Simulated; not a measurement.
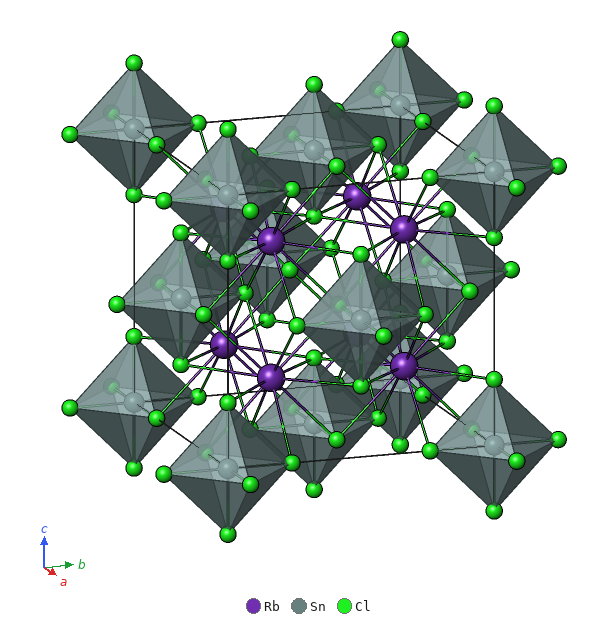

Polyhedral representation of a periodic structure, projected slightly off an axis. The lines enclose the conventional unit cell; boundary atoms appear with their images. Some neighbours outside the box are added.

Sticks mark Cl–Rb up to 4.19 Å, Cl–Sn up to 3.08 Å (cut-off distances).

The composition is Rb₂SnCl₆.

Describe the environment of the Rb atoms.

Answer. Each Rb has twelve Cl in a cuboctahedral arrangement.

What extended units do the bonds make?

Answer. With all bonds counted the structure is a three-dimensional framework. Leaving out the bonds to Rb, what remains is separate SnCl6 groups.

Name the polyhedra and say how they connect.

Answer. The polyhedra are SnCl6 octahedra; they share no atoms with one another.

The model was built from a structure as deposited in the Crystallography Open Database. Earlier steps of the study may have refined or changed the cell and positions. The program was used for an electronic-structure calculation on it.

Cost: the run behind this (9 atoms in its input) took 13 s on one NVIDIA H100 GPU, with 2 threads of AMD EPYC 7R13 (Zen 3). The host was shared, so the time is rough. The program was a development build.
